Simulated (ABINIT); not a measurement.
**Geometry relaxation, with input and output: TiSi (part 4 of 4)**

TiSi (2 atoms in the cell); Kohn-Sham DFT of a periodic cell, LDA, JTH PAW LDA v2.0, no spin polarisation (ABINIT 10.8.3); cutoff 408.17 eV, 10×10×7 k-mesh, fermi-dirac of 0.05 eV. The structure derives from a Materials Project entry.

Log, continued:
```
 Cartesian coordinates (xcart) [bohr]
  3.36065101493931E+00 -7.05927148979611E-18  0.00000000000000E+00
  0.00000000000000E+00  0.00000000000000E+00  3.57326461329976E+00
 Reduced coordinates (xred)
  5.00000000000000E-01  5.00000000000000E-01  0.00000000000000E+00
  0.00000000000000E+00  0.00000000000000E+00  5.00000000000000E-01
 Cartesian forces (fcart) [Ha/bohr]; max,rms= 0.00000E+00 0.00000E+00 (free atoms)
 -0.00000000000000E+00 -0.00000000000000E+00 -0.00000000000000E+00
 -0.00000000000000E+00 -0.00000000000000E+00 -0.00000000000000E+00
 Gradient of E wrt nuclear positions in reduced coordinates (gred)
 -0.00000000000000E+00  0.00000000000000E+00  0.00000000000000E+00
 -0.00000000000000E+00  0.00000000000000E+00  0.00000000000000E+00
 Scale of Primitive Cell (acell) [bohr]
  5.12765042107539E+00  5.12765042107539E+00  7.14652922659953E+00
 Real space primitive translations (rprimd) [bohr]
  3.36065101493931E+00 -3.87283147019619E+00  0.00000000000000E+00
  3.36065101493931E+00  3.87283147019619E+00  0.00000000000000E+00
  0.00000000000000E+00  0.00000000000000E+00  7.14652922659953E+00
 Unitary Cell Volume (ucvol) [Bohr^3]=  1.86027514794399E+02
 Angles (23,13,12)= [degrees]
  9.00000000000000E+01  9.00000000000000E+01  9.81003535072764E+01
 Lengths [Bohr]
  5.12765042107539E+00  5.12765042107539E+00  7.14652922659953E+00
 Stress tensor in cartesian coordinates (strten) [Ha/bohr^3]
 -6.02151599196805E-06  0.00000000000000E+00  0.00000000000000E+00
  0.00000000000000E+00 -1.51327053770148E-06  0.00000000000000E+00
  0.00000000000000E+00  0.00000000000000E+00 -2.79511385245512E-06
 Total energy (etotal) [Ha]= -6.27934756426945E+01

 Difference of energy with previous step (new-old):
           Absolute (Ha)=-1.13210E-06
           Relative     =-1.80289E-08

--- Iteration: (10/60) Internal Cycle: (1/1)
--------------------------------------------------------------------------------

---SELF-CONSISTENT-FIELD CONVERGENCE--------------------------------------------

--- !BeginCycle
iteration_state: {dtset: 1, itime: 10, icycle: 1, }
solver: {iscf: 17, nstep: 100, nline: 4, wfoptalg: 10, }
tolerances: {tolvrs: 1.00E-09, }
...

     iter   Etot(hartree)      deltaE(h)  residm     nres2
 ETOT  1  -62.793479027168    -6.279E+01 6.800E-01 9.338E-04
 ETOT  2  -62.793477690870     1.336E-06 7.038E-03 4.467E-04
 ETOT  3  -62.793476165546     1.525E-06 9.785E-04 6.340E-05
 ETOT  4  -62.793476018045     1.475E-07 4.422E-04 5.052E-07
 ETOT  5  -62.793476026536    -8.491E-09 2.479E-05 4.513E-08
 ETOT  6  -62.793476026414     1.225E-10 2.399E-07 2.865E-09
 ETOT  7  -62.793476026441    -2.749E-11 9.734E-08 7.726E-11

 At SCF step    7       nres2   =  7.73E-11 < tolvrs=  1.00E-09 =>converged.

 Cartesian components of stress tensor (hartree/bohr^3)
  sigma(1 1)= -2.10610037E-06  sigma(3 2)=  0.00000000E+00
  sigma(2 2)= -1.25447900E-06  sigma(3 1)=  0.00000000E+00
  sigma(3 3)= -1.86774009E-06  sigma(2 1)=  0.00000000E+00

--- !ResultsGS
iteration_state: {dtset: 1, itime: 10, icycle: 1, }
comment   : Summary of ground state results
lattice_vectors:
- [  3.3628342,  -3.8714753,   0.0000000, ]
- [  3.3628342,   3.8714753,   0.0000000, ]
- [  0.0000000,   0.0000000,   7.1460822, ]
lattice_lengths: [   5.12806,    5.12806,    7.14608, ]
lattice_angles: [ 90.000,  90.000,  98.044, ] # degrees, (23, 13, 12)
lattice_volume:   1.8607154E+02
convergence: {deltae: -2.749E-11, res2:  7.726E-11, residm:  9.734E-08, diffor: null, }
etotal    :  -6.27934760E+01
entropy   :   0.00000000E+00
fermie    :   3.67592327E-01
cartesian_stress_tensor: # hartree/bohr^3
- [ -2.10610037E-06,   0.00000000E+00,   0.00000000E+00, ]
- [  0.00000000E+00,  -1.25447900E-06,   0.00000000E+00, ]
- [  0.00000000E+00,   0.00000000E+00,  -1.86774009E-06, ]
pressure_GPa:   5.1274E-02
xred      :
- [  5.0000E-01,   5.0000E-01,   0.0000E+00, Ti]
- [  0.0000E+00,   0.0000E+00,   5.0000E-01, Si]
cartesian_forces: # hartree/bohr
- [ -0.00000000E+00,  -0.00000000E+00,  -0.00000000E+00, ]
- [ -0.00000000E+00,  -0.00000000E+00,  -0.00000000E+00, ]
force_length_stats: {min:   0.00000000E+00, max:   0.00000000E+00, mean:   0.00000000E+00, }
...

 Integrated electronic density in atomic spheres:
 ------------------------------------------------
 Atom  Sphere_radius  Integrated_density
    1        2.30803         10.40534950
    2        1.90945          1.56567459

---OUTPUT-----------------------------------------------------------------------

 Cartesian coordinates (xcart) [bohr]
  3.36283420242780E+00  4.36954654932925E-16  0.00000000000000E+00
  0.00000000000000E+00  0.00000000000000E+00  3.57304108900481E+00
 Reduced coordinates (xred)
  5.00000000000000E-01  5.00000000000000E-01  0.00000000000000E+00
  0.00000000000000E+00  0.00000000000000E+00  5.00000000000000E-01
 Cartesian forces (fcart) [Ha/bohr]; max,rms= 0.00000E+00 0.00000E+00 (free atoms)
 -0.00000000000000E+00 -0.00000000000000E+00 -0.00000000000000E+00
 -0.00000000000000E+00 -0.00000000000000E+00 -0.00000000000000E+00
 Gradient of E wrt nuclear positions in reduced coordinates (gred)
 -0.00000000000000E+00  0.00000000000000E+00  0.00000000000000E+00
 -0.00000000000000E+00  0.00000000000000E+00  0.00000000000000E+00
 Scale of Primitive Cell (acell) [bohr]
  5.12805760027934E+00  5.12805760027935E+00  7.14608217800961E+00
 Real space primitive translations (rprimd) [bohr]
  3.36283420242780E+00 -3.87147528453489E+00  0.00000000000000E+00
  3.36283420242780E+00  3.87147528453489E+00  0.00000000000000E+00
  0.00000000000000E+00  0.00000000000000E+00  7.14608217800961E+00
 Unitary Cell Volume (ucvol) [Bohr^3]=  1.86071538596129E+02
 Angles (23,13,12)= [degrees]
  9.00000000000000E+01  9.00000000000000E+01  9.80436445632559E+01
 Lengths [Bohr]
  5.12805760027934E+00  5.12805760027934E+00  7.14608217800961E+00
 Stress tensor in cartesian coordinates (strten) [Ha/bohr^3]
 -2.10610037077591E-06  0.00000000000000E+00  0.00000000000000E+00
  0.00000000000000E+00 -1.25447900327022E-06  0.00000000000000E+00
  0.00000000000000E+00  0.00000000000000E+00 -1.86774009331217E-06
 Total energy (etotal) [Ha]= -6.27934760264412E+01

 Difference of energy with previous step (new-old):
           Absolute (Ha)=-3.83747E-07
           Relative     =-6.11125E-09

 At Broyd/MD step  10, gradients are converged :
  max grad (force/stress) = 2.1061E-04 < tolmxf= 5.0000E-04 ha/bohr (free atoms)

================================================================================

 ----iterations are completed or convergence reached----

 Mean square residual over all n,k,spin=   89.957E-12; max=  97.338E-09
 reduced coordinates (array xred) for    2 atoms
       0.500000000000      0.500000000000      0.000000000000
       0.000000000000      0.000000000000      0.500000000000
 rms dE/dt=  0.0000E+00; max dE/dt=  0.0000E+00; dE/dt below (all hartree)
    1       0.000000000000      0.000000000000      0.000000000000
    2       0.000000000000      0.000000000000      0.000000000000

 cartesian coordinates (angstrom) at end:
    1      1.77953522276270     0.00000000000000     0.00000000000000
    2      0.00000000000000     0.00000000000000     1.89077191663866

 cartesian forces (hartree/bohr) at end:
    1     -0.00000000000000    -0.00000000000000    -0.00000000000000
    2     -0.00000000000000    -0.00000000000000    -0.00000000000000
 frms,max,avg= 0.0000000E+00 0.0000000E+00   0.000E+00  0.000E+00  0.000E+00 h/b

 cartesian forces (eV/Angstrom) at end:
    1     -0.00000000000000    -0.00000000000000    -0.00000000000000
    2     -0.00000000000000    -0.00000000000000    -0.00000000000000
 frms,max,avg= 0.0000000E+00 0.0000000E+00   0.000E+00  0.000E+00  0.000E+00 e/A
 length scales=  5.128057600279  5.128057600279  7.146082178010 bohr
              =  2.713651216425  2.713651216425  3.781543833277 angstroms
 Fermi (or HOMO) energy (hartree) =   0.36759   Average Vxc (hartree)=  -0.43748
 Eigenvalues (hartree) for nkpt= 124  k points:
 kpt#   1, nband= 12, wtk=  0.00143, kpt=  0.0000  0.0000  0.0000 (reduced coord)
  -1.68981   -0.83522   -0.81681   -0.81199   -0.07601    0.27175    0.30077    0.32133
   0.43482    0.45856    0.48522    0.57643
      occupation numbers for kpt#   1
   2.00000    2.00000    2.00000    2.00000    2.00000    2.00000    2.00000    2.00000
   0.00000    0.00000    0.00000    0.00000
 prteigrs : prtvol=0 or 1, do not print more k-points.

--- !EnergyTerms
iteration_state     : {dtset: 1, itime: 10, icycle: 1, }
comment             : Components of total free energy in Hartree
kinetic             :  9.52792847805168E+00
hartree             :  1.41146466236193E+01
xc                  : -5.73314892805352E+00
Ewald energy        : -4.58591073291537E+01
psp_core            :  2.47577216445701E+00
local_psp           : -3.89019512853385E+01
PAW spherical_terms :  1.58270386186481E+00
internal            : -6.27931564145529E+01
'-kT*entropy'       : -3.18798373969426E-04
total_energy        : -6.27934752129269E+01
total_energy_eV     : -1.70869750774639E+03
...

--- !EnergyTermsDC
iteration_state     : {dtset: 1, itime: 10, icycle: 1, }
comment             : '"Double-counting" decomposition of free energy'
band_energy         : -6.59622661926564E+00
Ewald energy        : -4.58591073291537E+01
psp_core            :  2.47577216445701E+00
xc_dc               : -1.43366765421939E+01
PAW spherical_terms :  1.52308109808900E+00
internal            : -6.27931572280673E+01
'-kT*entropy'       : -3.18798373969426E-04
total_energy_dc     : -6.27934760264412E+01
total_energy_dc_eV  : -1.70869752988324E+03
...

--- !EnergyTermsWithPAWCore
iteration_state     : {dtset: 1, itime: 10, icycle: 1, }
comment             : 'Components of total free energy, including PAW core contributions'
Total energy        : -1.14108591774544E+03
Total energy DC     : -1.14108591855896E+03
Total energy (eV)   : -3.10505296476209E+04
Total energy DC (eV): -3.10505296697578E+04
...

 Cartesian components of stress tensor (hartree/bohr^3)
  sigma(1 1)= -2.10610037E-06  sigma(3 2)=  0.00000000E+00
  sigma(2 2)= -1.25447900E-06  sigma(3 1)=  0.00000000E+00
  sigma(3 3)= -1.86774009E-06  sigma(2 1)=  0.00000000E+00

-Cartesian components of stress tensor (GPa)         [Pressure=  5.1274E-02 GPa]
- sigma(1 1)= -6.19636122E-02  sigma(3 2)=  0.00000000E+00
- sigma(2 2)= -3.69080465E-02  sigma(3 1)=  0.00000000E+00
- sigma(3 3)= -5.49508107E-02  sigma(2 1)=  0.00000000E+00

== END DATASET(S) ==============================================================
================================================================================

 -outvars: echo values of variables after computation  --------
            acell      5.1280576003E+00  5.1280576003E+00  7.1460821780E+00 Bohr
           etotal     -6.2793476026E+01
            fcart     -0.0000000000E+00 -0.0000000000E+00 -0.0000000000E+00
                      -0.0000000000E+00 -0.0000000000E+00 -0.0000000000E+00
            rprim      6.5577153467E-01 -7.5495939912E-01  0.0000000000E+00
                       6.5577153467E-01  7.5495939912E-01  0.0000000000E+00
                       0.0000000000E+00  0.0000000000E+00  1.0000000000E+00
           strten     -2.1061003708E-06 -1.2544790033E-06 -1.8677400933E-06
                       0.0000000000E+00  0.0000000000E+00  0.0000000000E+00
           xangst      1.7795352228E+00  2.3122644543E-16  0.0000000000E+00
                       0.0000000000E+00  0.0000000000E+00  1.8907719166E+00
             xred      5.0000000000E-01  5.0000000000E-01  0.0000000000E+00
                       0.0000000000E+00  0.0000000000E+00  5.0000000000E-01
 Calculation completed.
```

Trajectory as extended XYZ (Å, eV, eV/Å), 10 frames, from step=0 to step=9:
```
2
Lattice="1.8162 -2.1176 0.0000 1.8162 2.1176 0.0000 0.0000 0.0000 3.8039" Properties=species:S:1:pos:R:3:forces:R:3 step=0 energy=-1708.65651
Ti    1.8162    0.0000    0.0000    0.0000   0.0000   0.0000
Si    0.0000    0.0000    1.9020    0.0000   0.0000   0.0000
2
Lattice="1.8011 -2.1020 0.0000 1.8011 2.1020 0.0000 0.0000 0.0000 3.7762" Properties=species:S:1:pos:R:3:forces:R:3 step=1 energy=-1708.68171
Ti    1.8011    0.0000    0.0000    0.0000   0.0000   0.0000
Si    0.0000    0.0000    1.8881    0.0000   0.0000   0.0000
2
Lattice="1.7791 -2.0774 0.0000 1.7791 2.0774 0.0000 0.0000 0.0000 3.7410" Properties=species:S:1:pos:R:3:forces:R:3 step=2 energy=-1708.69492
Ti    1.7791    0.0000    0.0000    0.0000   0.0000   0.0000
Si    0.0000    0.0000    1.8705    0.0000   0.0000   0.0000
2
Lattice="1.7795 -2.0759 0.0000 1.7795 2.0759 0.0000 0.0000 0.0000 3.7467" Properties=species:S:1:pos:R:3:forces:R:3 step=3 energy=-1708.69539
Ti    1.7795    0.0000    0.0000    0.0000   0.0000   0.0000
Si    0.0000    0.0000    1.8733    0.0000   0.0000   0.0000
2
Lattice="1.7780 -2.0591 0.0000 1.7780 2.0591 0.0000 0.0000 0.0000 3.7817" Properties=species:S:1:pos:R:3:forces:R:3 step=4 energy=-1708.69726
Ti    1.7780    0.0000    0.0000    0.0000   0.0000   0.0000
Si    0.0000    0.0000    1.8909    0.0000   0.0000   0.0000
2
Lattice="1.7766 -2.0538 0.0000 1.7766 2.0538 0.0000 0.0000 0.0000 3.7859" Properties=species:S:1:pos:R:3:forces:R:3 step=5 energy=-1708.69743
Ti    1.7766    0.0000    0.0000    0.0000   0.0000   0.0000
Si    0.0000    0.0000    1.8929    0.0000   0.0000   0.0000
2
Lattice="1.7763 -2.0522 0.0000 1.7763 2.0522 0.0000 0.0000 0.0000 3.7842" Properties=species:S:1:pos:R:3:forces:R:3 step=6 energy=-1708.69747
Ti    1.7763    0.0000    0.0000    0.0000   0.0000   0.0000
Si    0.0000    0.0000    1.8921    0.0000   0.0000   0.0000
2
Lattice="1.7768 -2.0512 0.0000 1.7768 2.0512 0.0000 0.0000 0.0000 3.7832" Properties=species:S:1:pos:R:3:forces:R:3 step=7 energy=-1708.69749
Ti    1.7768    0.0000    0.0000    0.0000   0.0000   0.0000
Si    0.0000    0.0000    1.8916    0.0000   0.0000   0.0000
2
Lattice="1.7784 -2.0494 0.0000 1.7784 2.0494 0.0000 0.0000 0.0000 3.7818" Properties=species:S:1:pos:R:3:forces:R:3 step=8 energy=-1708.69752
Ti    1.7784    0.0000    0.0000    0.0000   0.0000   0.0000
Si    0.0000    0.0000    1.8909    0.0000   0.0000   0.0000
2
Lattice="1.7795 -2.0487 0.0000 1.7795 2.0487 0.0000 0.0000 0.0000 3.7815" Properties=species:S:1:pos:R:3:forces:R:3 step=9 energy=-1708.69753
Ti    1.7795    0.0000    0.0000    0.0000   0.0000   0.0000
Si    0.0000    0.0000    1.8908    0.0000   0.0000   0.0000
```

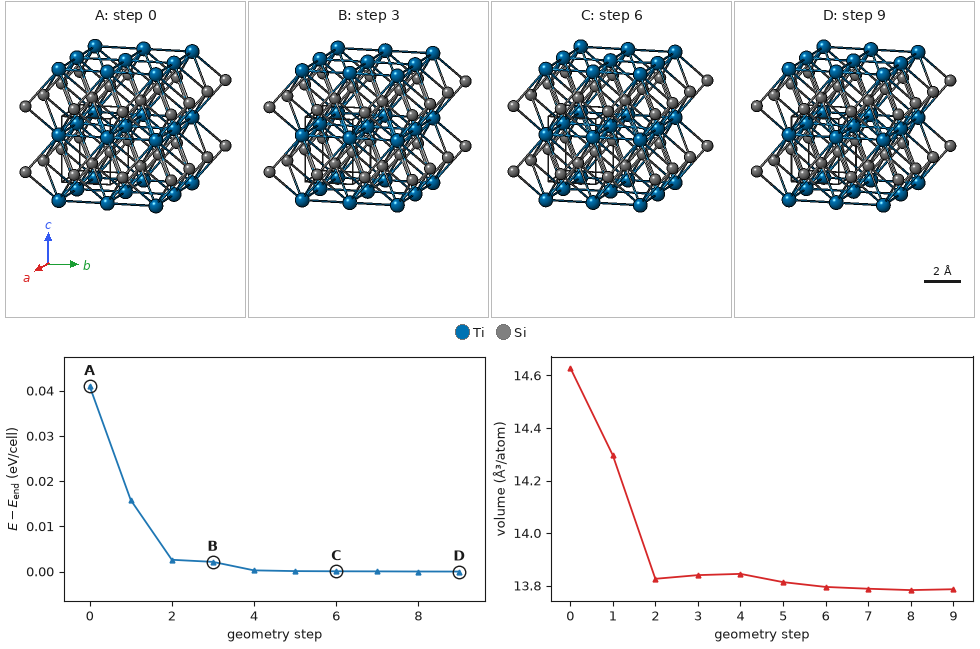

Fig. 1: Frames of the relaxation (ball-and-stick view of the cell of the calculation, repeated 3 × 3 × 2, seen slightly off an axis) above the curves, on which the letters mark them (steps are counted from 0).

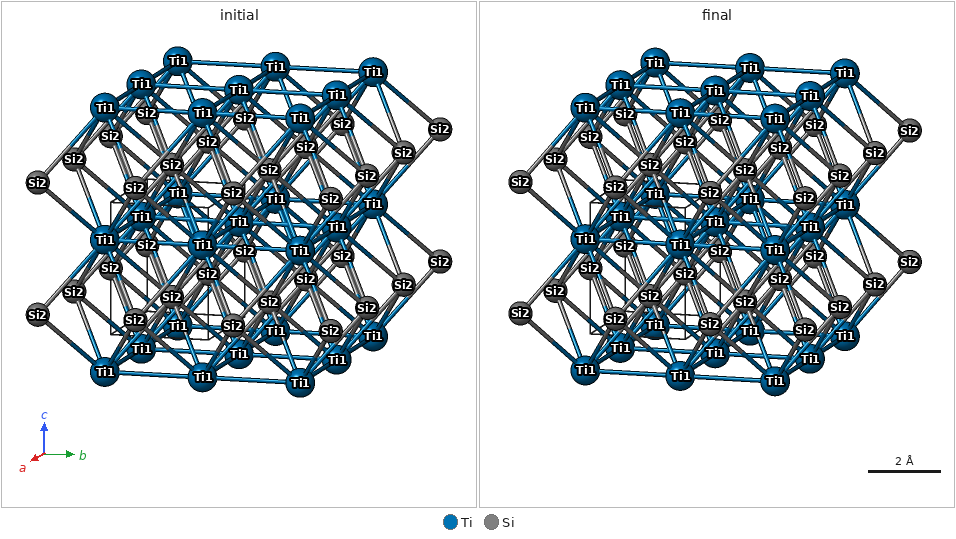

Fig. 2: Before (left) and after (right) the relaxation, at one scale (ball-and-stick view of the cell of the calculation, repeated 3 × 3 × 2, seen slightly off an axis). The atoms keep their places relative to the cell (all moves are under 0.005 Å). Cell: a = b 2.790 → 2.714 Å (−2.7 %), c 3.804 → 3.782 Å (−0.6 %), γ 98.8° → 98.0°. Volume −5.8 %. Among the contacts that change: Ti1–Ti1 2.790 → 2.714 Å, Ti1–Si2 2.846 → 2.788 Å. The space group stays Cmmm (No. 65). The energy falls by 41.0 meV per cell of the calculation in 9 geometry steps. All forces vanish by symmetry, so only the cell relaxes. (Atoms are counted from 1 in the order of the input.)

The run was set up as follows.

Input:
```
# Pseudopotentials
pp_dirpath "./"
pseudos "Ti.LDA_PW-JTH.xml, Si.LDA_PW-JTH.xml"

# Structure
acell 3*1.0 Angstrom
rprim
     1.8161780000    -2.1176240000     0.0000000000
     1.8161780000     2.1176240000     0.0000000000
     0.0000000000     0.0000000000     3.8039340000
ntypat 2
znucl 22 14
natom 2
typat 1 2
xred
     0.5000000000     0.5000000000     0.0000000000
     0.0000000000     0.0000000000     0.5000000000
chkprim 0
chksymtnons 0
tolsym 1.0e-6

# Plane-wave basis
ecut 408.170794 eV
pawecutdg 30.0

# k points
kptopt 1
ngkpt 10 10 7
nshiftk 1
shiftk 0.0 0.0 0.0

# Exchange and correlation
ixc 7

# Bands and occupations
nband 12
occopt 3
tsmear 0.00183747

# SCF cycle
nstep 100
tolvrs 1.0e-9

# Output
iomode 3
prtwf 0
prtden 0
prteig 0
prtebands 0

# Relaxation
ionmov 2
ntime 60
tolmxf 0.0005
optcell 2
dilatmx 1.08
ecutsm 0.5
```

Launched with:
```bash
abinit run.abi > log 2>&1
```

Key numbers:

```tsv
quantity	value
outcome	converged
space group (tolerance 0.01 Å)	Cmmm (65)
electrons treated	16
free energy	−1708.6975 eV
Fermi energy	10.003 eV
gap on the k-point mesh	none (metallic)
pressure	0.05 GPa
final volume	27.57 Å³
largest force (length of the vector) at the end	under 0.001 eV/Å
final cell	a = 2.714 Å, b = 2.714 Å, c = 3.782 Å, α = 90.00°, β = 90.00°, γ = 98.04°
hardware	1 thread of Arm Neoverse V2, 24 GiB of memory available, shared host
wall time	3.4 min
peak memory	0.11 GiB
```
